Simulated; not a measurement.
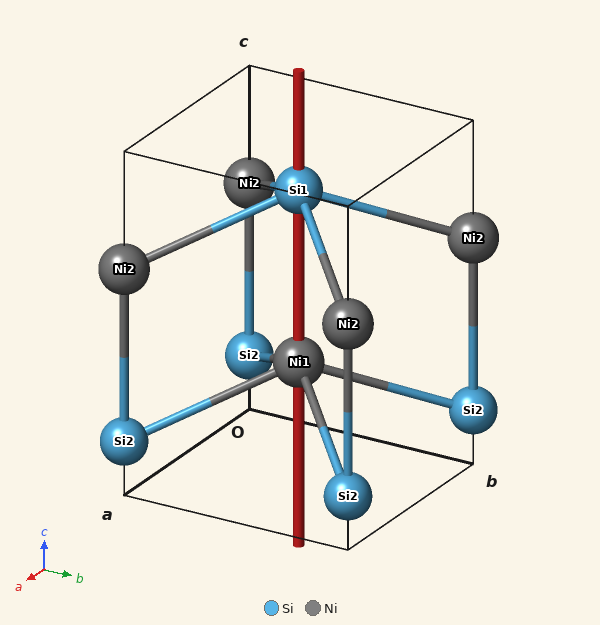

For SiNi, the end point of a relaxation with the program, DFT PBE, scalar-relativistic, plane waves, PAW: the coloured rod is the axis of a symmetry operation of the crystal. Symmetry computed with spglib at a tolerance of 0.002 Å; standard conventional cell.

a = 3.055 Å, b = 3.258 Å, c = 4.709 Å, α = 90.00°, β = 90.00°, γ = 90.00°.

```json
{"atom": "Si1", "x": "0.5000", "y": "0.5000", "z": "0.8432"}
{"atom": "Si2", "x": "0.0000", "y": "0.0000", "z": "0.1568"}
{"atom": "Ni1", "x": "0.5000", "y": "0.5000", "z": "0.3423"}
{"atom": "Ni2", "x": "0.0000", "y": "0.0000", "z": "0.6577"}
```

Take the operation x, y, z → −x+1, −y+1, z.

Question: What kind of operation is it, and where does it lie?

Answer: It is a 2-fold rotation, about the line along [0 0 1] through (1/2, 1/2, 1/2).

Question: Onto which atom does it carry each atom (up to whole multiples of a, b and c)?

Answer: Si1 → Si1, Si2 → Si2, Ni1 → Ni1, Ni2 → Ni2.

Question: What is the crystal's space group?

Answer: No. 59, Pmmn, origin choice 1.

A run of the PBE cell relaxation behind this (4 atoms in its input) took 2.1 min of wall time on one thread of Arm Neoverse V2. The command was `dft run input.yaml --threads 1 --pin off --max-ram 2560MiB --backend cpu --events-out ev --progress --plain --runs-dir out`. The host was shared with other jobs. The program was a development build.
